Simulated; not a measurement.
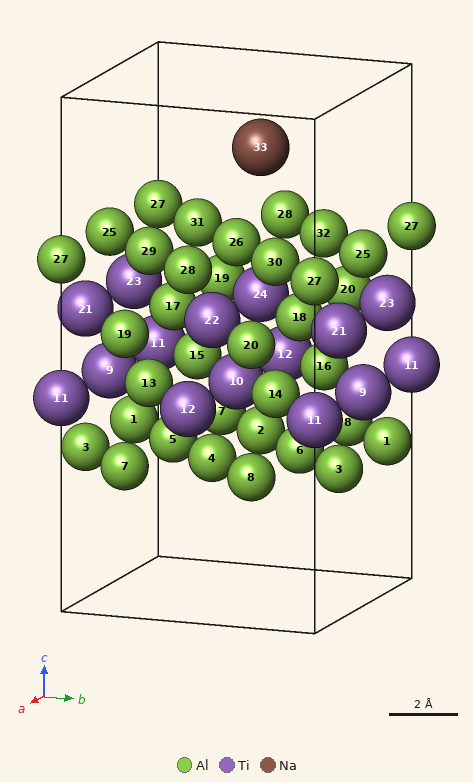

Fig. 1: The starting structure (spheres-only view of the cell of the calculation, with the vacuum cut short, seen slightly off an axis; atoms are numbered from 1 in the order of the input). An atom can appear more than once, as a periodic image.

Run report: NaTi$_{8}$Al$_{24}$, nudged elastic band (part 1 of 3)

The run: nudged elastic band of NaTi$_{8}$Al$_{24}$ (slab, 33 atoms in the cell). Method and program: DFT PBE, scalar-relativistic, plane waves, PAW, no spin polarisation.

The structure derives from an entry of the Crystallography Open Database. The input holds or restrains some coordinates. It belongs to a series of runs on one base structure; here: climbing-image band for a hop of Na. Figures and captions count atoms from 1; the log counts them from 0 in places.

Input:
```yaml
crystal:
  lattice:
    - [7.8665414432, 0.0, 0.0]
    - [0.0, 8.0154941126, 0.0]
    - [0.0, 0.0, 25.0747359983]
  atoms:
    - { symbol: Al, position: [0.25, 0.0, 0.3389866198] }
    - { symbol: Al, position: [0.25, 0.5, 0.3389866198] }
    - { symbol: Al, position: [0.75, 0.0, 0.3389866198] }
    - { symbol: Al, position: [0.75, 0.5, 0.3389866198] }
    - { symbol: Al, position: [0.5, 0.25, 0.3389866198] }
    - { symbol: Al, position: [0.5, 0.75, 0.3389866198] }
    - { symbol: Al, position: [0.0, 0.25, 0.3389866198] }
    - { symbol: Al, position: [0.0, 0.75, 0.3389866198] }
    - { symbol: Ti, position: [0.5, 0.0, 0.4145827908] }
    - { symbol: Ti, position: [0.5, 0.5, 0.4145827908] }
    - { symbol: Ti, position: [0.0, 0.0, 0.4145827908] }
    - { symbol: Ti, position: [0.0, 0.5, 0.4145827908] }
    - { symbol: Al, position: [0.75, 0.25, 0.4227658129] }
    - { symbol: Al, position: [0.75, 0.75, 0.4227658129] }
    - { symbol: Al, position: [0.25, 0.25, 0.4227658129] }
    - { symbol: Al, position: [0.25, 0.75, 0.4227658129] }
    - { symbol: Al, position: [0.4997958153, 0.2508594255, 0.4985448371] }
    - { symbol: Al, position: [0.4997989929, 0.749158347, 0.4985431444] }
    - { symbol: Al, position: [0.0002105322, 0.2508564031, 0.4985452102] }
    - { symbol: Al, position: [0.0002098149, 0.7491554722, 0.4985442438] }
    - { symbol: Ti, position: [0.7500121254, 5.0609e-06, 0.5057103639] }
    - { symbol: Ti, position: [0.7500108277, 0.5000038219, 0.505197411] }
    - { symbol: Ti, position: [0.2499998315, 1.15364e-05, 0.5056487715] }
    - { symbol: Ti, position: [0.2499982775, 0.5000075841, 0.5033684744] }
    - { symbol: Al, position: [0.4995901479, 1.53217e-05, 0.5817347686] }
    - { symbol: Al, position: [0.5000597429, 0.5000154657, 0.582316237] }
    - { symbol: Al, position: [0.0004217597, 1.34249e-05, 0.5817396587] }
    - { symbol: Al, position: [-2.90784e-05, 0.5000142172, 0.5823285382] }
    - { symbol: Al, position: [0.7500164272, 0.2514822058, 0.5819783193] }
    - { symbol: Al, position: [0.7500166553, 0.7485371751, 0.581979385] }
    - { symbol: Al, position: [0.2500089996, 0.2512364344, 0.5827790984] }
    - { symbol: Al, position: [0.2500109237, 0.7488006101, 0.5827756375] }
    - { symbol: Na, position: [0.2501684587, 0.5000841923, 0.6798850641] }
basis:
  ecutwfc: 420
kpoints:
  mp_grid: { grid: [4, 4, 1] }
hamiltonian:
  xc: pbe
scf:
  occupations: { method: gaussian, width: 0.1 }
output:
  forces: true
efield:
  axis: 3
  dipole_correction: true
  ramp_width: 0.04
neb:
  images: 5
  f_tol: 0.05
  max_iterations: 50
  order_check: false
  constraints: [{ sites: [0, 1, 2, 3, 4, 5, 6, 7, 8, 9, 10, 11, 12, 13, 14, 15] }]
  final_atoms:
    - { symbol: Al, position: [0.25, 0.0, 0.3389866198] }
    - { symbol: Al, position: [0.25, 0.5, 0.3389866198] }
    - { symbol: Al, position: [0.75, 0.0, 0.3389866198] }
    - { symbol: Al, position: [0.75, 0.5, 0.3389866198] }
    - { symbol: Al, position: [0.5, 0.25, 0.3389866198] }
    - { symbol: Al, position: [0.5, 0.75, 0.3389866198] }
    - { symbol: Al, position: [0.0, 0.25, 0.3389866198] }
    - { symbol: Al, position: [0.0, 0.75, 0.3389866198] }
    - { symbol: Ti, position: [0.5, 0.0, 0.4145827908] }
    - { symbol: Ti, position: [0.5, 0.5, 0.4145827908] }
    - { symbol: Ti, position: [0.0, 0.0, 0.4145827908] }
    - { symbol: Ti, position: [0.0, 0.5, 0.4145827908] }
    - { symbol: Al, position: [0.75, 0.25, 0.4227658129] }
    - { symbol: Al, position: [0.75, 0.75, 0.4227658129] }
    - { symbol: Al, position: [0.25, 0.25, 0.4227658129] }
    - { symbol: Al, position: [0.25, 0.75, 0.4227658129] }
    - { symbol: Al, position: [0.5000003442, 0.2500013491, 0.4981411709] }
    - { symbol: Al, position: [0.5000008555, 0.7500009662, 0.498346549] }
    - { symbol: Al, position: [1.0513e-06, 0.2500018537, 0.4993418413] }
    - { symbol: Al, position: [4.064e-07, 0.7500006211, 0.4983254976] }
    - { symbol: Ti, position: [0.7492662357, -0.0004782211, 0.5049303611] }
    - { symbol: Ti, position: [0.7492648464, 0.5004794887, 0.5049294263] }
    - { symbol: Ti, position: [0.2507342122, -0.0004798766, 0.5049300021] }
    - { symbol: Ti, position: [0.2507356586, 0.5004812033, 0.5049290493] }
    - { symbol: Al, position: [0.5000000283, -0.0026954582, 0.5824867134] }
    - { symbol: Al, position: [0.500000037, 0.5026956417, 0.5824865681] }
    - { symbol: Al, position: [1.925e-07, -0.0051419022, 0.5817978979] }
    - { symbol: Al, position: [2.167e-07, 0.5051457701, 0.5817956757] }
    - { symbol: Al, position: [0.7443268875, 0.2500012758, 0.5821680256] }
    - { symbol: Al, position: [0.7481243789, 0.7499994141, 0.5826817253] }
    - { symbol: Al, position: [0.2556783269, 0.2500013021, 0.5821655936] }
    - { symbol: Al, position: [0.2518761581, 0.7499994218, 0.5826816357] }
    - { symbol: Na, position: [4.51052e-05, 0.2500395381, 0.6818772776] }
```

Launched with:
```bash
dft run input.yaml --threads 4 --pin off --max-ram 10240MiB --backend cpu --events-out ev --progress --plain --runs-dir out
```

What the program printed:
```
Warning: neb: disabling space-group detection — the band's intermediate images generally break the endpoint symmetry, so no spatial operation reduces the k-mesh or symmetrises the density, except that a semilocal band can use its path's symmetry ahead of convergence; time reversal is kept, so that k and −k are solved as one point where they differ and the mesh holds both, and exact exchange and, on two spinor components, a DFT+U term hold to it where the run has them: on two components no moment then forms, and a state that bears one, which a typed moment (crystal.atoms[].spin; refused beside efield: under a hybrid functional) reaches, can lie lower, under hf by electronvolts; crystal.symmetry.detect: false (a key that needs symmetry detection or time reversal refuses this as the deck is read) with time_reversal: false beside it drops time reversal too
Engine: dft, x86_64-unknown-linux-gnu
Pseudopotentials: kind: paw
Pseudopotential: Al, paw, valence charge 3, recommended cutoff 420 eV (normal), Al.paw
Pseudopotential: Ti, paw, valence charge 12, recommended cutoff 420 eV (normal), Ti.paw
Pseudopotential: Na, paw, valence charge 9, recommended cutoff 420 eV (normal), Na.paw
Functional definition: PBE
  parameter kappa = 0.804
  parameter beta = 0.06672455060314922
  exchange = pbe_x(kappa = kappa, mu = beta*pi^2/3)
  correlation = pbe_c(beta = beta)
NEB image 0
Crystal: 33 atoms, lattice volume = 1581.068 Å³
Basis set: ecut = 420 eV, 30887 PW (Γ), exchange–correlation on 108×108×360 points (8 copies of the dense FFT grid, shifted against one another)
Bands: 122, of which v1, the nominal top of the filled ones, is band 89 counted from 1 (88 counted from 0)
Symmetry: 1 space group operations
k-points: 10 of 16 (time reversal used)
Non-local potential: Al, projectors of the file, l = 0: 2, l = 1: 2, l = 2: 1
Non-local potential: Ti, projectors of the file, l = 0: 3, l = 1: 2, l = 2: 3, l = 3: 1
Non-local potential: Na, projectors of the file, l = 0: 3, l = 1: 2, l = 2: 1
PAW form: soft (Blöchl's): semilocal exchange-correlation on the pseudo side does not see the compensation charge
PAW one-centre angular grid: Al, 110 points (default); XC on 64 Gauss nodes
PAW one-centre angular grid: Ti, 590 points (default); XC on 64 Gauss nodes
PAW one-centre angular grid: Na, 110 points (default); XC on 64 Gauss nodes
Initial density: superposition of atomic densities (neutral atoms: chi_scale 0, normalization atom), corrected by the library's trained network
Initial wavefunctions: pseudopotential atomic-orbital guess
Functional: x = pbe(κ = 0.804, μ = 0.2195149727645171), c = pbe(β = 0.06672455060314922)
SCF iter   1: F=—  HF=-34384.601601 eV  |F-HF|=—  |Δ(HF+E_count)|=         —  Δρ=2.39e-3  dr2=6.57e-1  ethr=1.77e-3  p=0.452 e·Å  D=5.17e-2 V/Å  ΔV_dip=-1.30 eV  dr2_dipole=2.79e-1  V_vac-E_F(+/−)=2.89/4.19 eV  ⟨swp⟩=11.6  Hψ=6680  notcnv=0
efield: sawtooth ramp at fractional position 0.9904 (set: `efield.ramp_position`, or a place that a band, a saddle search or an elastic batch's reference lends), width 0.0400; the density the first Hamiltonian is built on has a dipole p = 0.452 e·Å; the dipole correction subtracts the counter field D = 5.17e-2 V/Å, which shifts the + side's vacuum level by -1.30 eV against the − side's; the planar-averaged density in the ramp window peaks in size at 1.3e-5 e/Å³
preconditioner: auto → LDOS  [metal: Δε(μ)=0.034 eV  Ē_g=4.608 eV  σ=0.100 eV  W_gap=0.19  n_scr=194 (ndim 8)  ℏωp=9.6 eV  f_vac=0.558  D(μ)=16.93/eV (n_scr^D=74)  β→1.0]
SCF iter   2: F=—  HF=-34384.586917 eV  |F-HF|=—  |Δ(HF+E_count)|=   1.47e-2  Δρ=7.61e-4  dr2=1.63e-2  ethr=3.71e-4  p=0.550 e·Å  D=6.29e-2 V/Å  ΔV_dip=-1.58 eV  dr2_dipole=2.16e-5  V_vac-E_F(+/−)=2.73/4.30 eV  ⟨swp⟩=2.3  Hψ=1723  notcnv=0  defer=198
SCF iter   3: F=—  HF=-34384.586853 eV  |F-HF|=—  |Δ(HF+E_count)|=   6.45e-5  Δρ=3.48e-4  dr2=2.64e-3  ethr=9.20e-6  p=0.563 e·Å  D=6.45e-2 V/Å  ΔV_dip=-1.62 eV  dr2_dipole=1.68e-4  V_vac-E_F(+/−)=2.71/4.32 eV  ⟨swp⟩=2.9  Hψ=1918  notcnv=0  defer=198
SCF iter   4: F=—  HF=-34384.586539 eV  |F-HF|=—  |Δ(HF+E_count)|=   3.14e-4  Δρ=7.45e-5  dr2=1.37e-4  ethr=1.49e-6  p=0.569 e·Å  D=6.51e-2 V/Å  ΔV_dip=-1.63 eV  dr2_dipole=1.15e-5  V_vac-E_F(+/−)=2.70/4.33 eV  ⟨swp⟩=2.6  Hψ=1821  notcnv=0  defer=198
SCF iter   5: F=—  HF=-34384.586580 eV  |F-HF|=—  |Δ(HF+E_count)|=   4.10e-5  Δρ=2.73e-5  dr2=2.61e-5  ethr=7.74e-8  p=0.571 e·Å  D=6.53e-2 V/Å  ΔV_dip=-1.64 eV  dr2_dipole=5.04e-7  V_vac-E_F(+/−)=2.69/4.33 eV  ⟨swp⟩=2.5  Hψ=1839  notcnv=0  defer=198
SCF iter   6: F=—  HF=-34384.587525 eV  |F-HF|=—  |Δ(HF+E_count)|=   9.45e-4  Δρ=7.48e-6  dr2=1.53e-6  ethr=1.48e-8  p=0.572 e·Å  D=6.54e-2 V/Å  ΔV_dip=-1.64 eV  dr2_dipole=9.84e-8  V_vac-E_F(+/−)=2.69/4.33 eV  ⟨swp⟩=2.3  Hψ=1776  notcnv=0  defer=158
SCF iter   7: F=—  HF=-34384.587526 eV  |F-HF|=—  |Δ(HF+E_count)|=   5.04e-7  Δρ=2.15e-6  dr2=1.36e-7  ethr=8.62e-10  p=0.572 e·Å  D=6.54e-2 V/Å  ΔV_dip=-1.64 eV  dr2_dipole=5.18e-10  V_vac-E_F(+/−)=2.69/4.33 eV  ⟨swp⟩=3.2  Hψ=2077  notcnv=0  defer=137
SCF iter   8: F=-34384.587526 eV  HF=-34384.587526 eV  |F-HF|=1.49e-8  |Δ(HF+E_count)|=   7.22e-8  Δρ=5.46e-7  dr2=1.40e-8  ethr=5.65e-11  p=0.572 e·Å  D=6.54e-2 V/Å  ΔV_dip=-1.64 eV  dr2_dipole=4.21e-10  V_vac-E_F(+/−)=2.69/4.33 eV  ⟨swp⟩=5.0  Hψ=3649  notcnv=0
SCF 1 converged in 8 iterations: F = -34384.587526 eV  dr2 = 1.40e-8
  greatest PAW one-centre occupation: 0.999 electrons in one spin orbital (limit 2), on the Na atom at site 32 (counted from 0), in its partial waves of l = 0
NSCF: frozen V_eff on 10 k-points
NEB image 6
SCF iter   1: F=—  HF=-34384.606107 eV  |F-HF|=—  |Δ(HF+E_count)|=         —  Δρ=2.56e-3  dr2=7.23e-1  ethr=1.77e-3  p=0.485 e·Å  D=5.56e-2 V/Å  ΔV_dip=-1.39 eV  dr2_dipole=2.91e-1  V_vac-E_F(+/−)=2.79/4.18 eV  ⟨swp⟩=12.5  Hψ=6880  notcnv=0
efield: sawtooth ramp at fractional position 0.9904 (set: `efield.ramp_position`, or a place that a band, a saddle search or an elastic batch's reference lends), width 0.0400; the density the first Hamiltonian is built on has a dipole p = 0.485 e·Å; the dipole correction subtracts the counter field D = 5.56e-2 V/Å, which shifts the + side's vacuum level by -1.39 eV against the − side's; the planar-averaged density in the ramp window peaks in size at 1.3e-5 e/Å³
preconditioner: auto → LDOS  [metal: Δε(μ)=0.043 eV  Ē_g=4.600 eV  σ=0.100 eV  W_gap=0.24  n_scr=194 (ndim 8)  ℏωp=9.6 eV  f_vac=0.557  D(μ)=17.13/eV (n_scr^D=74)  β→1.0]
SCF iter   2: F=—  HF=-34384.579957 eV  |F-HF|=—  |Δ(HF+E_count)|=   2.61e-2  Δρ=8.27e-4  dr2=1.74e-2  ethr=4.08e-4  p=0.587 e·Å  D=6.72e-2 V/Å  ΔV_dip=-1.68 eV  dr2_dipole=2.57e-6  V_vac-E_F(+/−)=2.61/4.29 eV  ⟨swp⟩=2.4  Hψ=1778  notcnv=0  defer=200
SCF iter   3: F=—  HF=-34384.580087 eV  |F-HF|=—  |Δ(HF+E_count)|=   1.30e-4  Δρ=3.74e-4  dr2=3.65e-3  ethr=9.83e-6  p=0.605 e·Å  D=6.92e-2 V/Å  ΔV_dip=-1.74 eV  dr2_dipole=3.54e-4  V_vac-E_F(+/−)=2.58/4.31 eV  ⟨swp⟩=3.8  Hψ=2534  notcnv=0  defer=200
SCF iter   4: F=—  HF=-34384.579610 eV  |F-HF|=—  |Δ(HF+E_count)|=   4.77e-4  Δρ=5.99e-5  dr2=1.70e-4  ethr=2.06e-6  p=0.612 e·Å  D=7.00e-2 V/Å  ΔV_dip=-1.76 eV  dr2_dipole=4.35e-5  V_vac-E_F(+/−)=2.56/4.32 eV  ⟨swp⟩=2.0  Hψ=1432  notcnv=0  defer=200
SCF iter   5: F=—  HF=-34384.579657 eV  |F-HF|=—  |Δ(HF+E_count)|=   4.74e-5  Δρ=2.38e-5  dr2=2.21e-5  ethr=9.59e-8  p=0.615 e·Å  D=7.03e-2 V/Å  ΔV_dip=-1.76 eV  dr2_dipole=7.17e-7  V_vac-E_F(+/−)=2.56/4.32 eV  ⟨swp⟩=2.0  Hψ=1672  notcnv=0  defer=200
SCF iter   6: F=—  HF=-34384.580577 eV  |F-HF|=—  |Δ(HF+E_count)|=   9.20e-4  Δρ=7.13e-6  dr2=1.39e-6  ethr=1.25e-8  p=0.615 e·Å  D=7.04e-2 V/Å  ΔV_dip=-1.77 eV  dr2_dipole=9.07e-8  V_vac-E_F(+/−)=2.56/4.32 eV  ⟨swp⟩=2.1  Hψ=1800  notcnv=0  defer=89
SCF iter   7: F=—  HF=-34384.580578 eV  |F-HF|=—  |Δ(HF+E_count)|=   4.15e-7  Δρ=1.91e-6  dr2=1.17e-7  ethr=7.87e-10  p=0.616 e·Å  D=7.04e-2 V/Å  ΔV_dip=-1.77 eV  dr2_dipole=6.90e-9  V_vac-E_F(+/−)=2.56/4.32 eV  ⟨swp⟩=2.8  Hψ=2048  notcnv=0  defer=89
SCF iter   8: F=-34384.580578 eV  HF=-34384.580578 eV  |F-HF|=1.04e-8  |Δ(HF+E_count)|=   6.78e-8  Δρ=5.72e-7  dr2=8.30e-9  ethr=5.65e-11  p=0.616 e·Å  D=7.04e-2 V/Å  ΔV_dip=-1.77 eV  dr2_dipole=3.58e-11  V_vac-E_F(+/−)=2.56/4.32 eV  ⟨swp⟩=4.9  Hψ=3646  notcnv=0
SCF 2 converged in 8 iterations: F = -34384.580578 eV  dr2 = 8.30e-9
[... from here on the iterations of each SCF are left out, up to the last one ...]
NSCF: frozen V_eff on 10 k-points
NEB end point (image 0): max|allowed force component| = 2.549e-3 eV/Å (the criterion of neb.relax_end_points is 1.000e-2)
NEB end point (image 6): max|allowed force component| = 1.224e-2 eV/Å (the criterion of neb.relax_end_points is 1.000e-2)
NEB image 1
efield: sawtooth ramp at fractional position 0.9904 (set: `efield.ramp_position`, or a place that a band, a saddle search or an elastic batch's reference lends), width 0.0400; the density the first Hamiltonian is built on has a dipole p = 0.481 e·Å; the dipole correction subtracts the counter field D = 5.50e-2 V/Å, which shifts the + side's vacuum level by -1.38 eV against the − side's; the planar-averaged density in the ramp window peaks in size at 1.3e-5 e/Å³
preconditioner: auto → LDOS  [metal: Δε(μ)=0.030 eV  Ē_g=4.606 eV  σ=0.100 eV  W_gap=0.17  n_scr=194 (ndim 8)  ℏωp=9.6 eV  f_vac=0.558  D(μ)=17.05/eV (n_scr^D=74)  β→1.0]
SCF 3 converged in 8 iterations: F = -34384.540981 eV  dr2 = 1.40e-8
NEB image 2
efield: sawtooth ramp at fractional position 0.9904 (set: `efield.ramp_position`, or a place that a band, a saddle search or an elastic batch's reference lends), width 0.0400; the density the first Hamiltonian is built on has a dipole p = 0.505 e·Å; the dipole correction subtracts the counter field D = 5.78e-2 V/Å, which shifts the + side's vacuum level by -1.45 eV against the − side's; the planar-averaged density in the ramp window peaks in size at 1.3e-5 e/Å³
preconditioner: auto → LDOS  [metal: Δε(μ)=0.014 eV  Ē_g=4.602 eV  σ=0.100 eV  W_gap=0.08  n_scr=194 (ndim 8)  ℏωp=9.6 eV  f_vac=0.559  D(μ)=17.19/eV (n_scr^D=74)  β→1.0]
SCF 4 converged in 8 iterations: F = -34384.450894 eV  dr2 = 1.33e-8
NEB image 3
efield: sawtooth ramp at fractional position 0.9904 (set: `efield.ramp_position`, or a place that a band, a saddle search or an elastic batch's reference lends), width 0.0400; the density the first Hamiltonian is built on has a dipole p = 0.511 e·Å; the dipole correction subtracts the counter field D = 5.85e-2 V/Å, which shifts the + side's vacuum level by -1.47 eV against the − side's; the planar-averaged density in the ramp window peaks in size at 1.3e-5 e/Å³
preconditioner: auto → LDOS  [metal: Δε(μ)=0.029 eV  Ē_g=4.600 eV  σ=0.100 eV  W_gap=0.16  n_scr=194 (ndim 8)  ℏωp=9.6 eV  f_vac=0.558  D(μ)=17.25/eV (n_scr^D=74)  β→1.0]
SCF 5 converged in 8 iterations: F = -34384.409385 eV  dr2 = 1.27e-8
```

The PBE path search behind this (33 atoms in its input) needed 3.8 min (wall time) on 4 threads of AMD EPYC 9R45 (Zen 5), with a peak memory of 7.7 GiB. The host was shared, so the time is rough. The program was a development build.
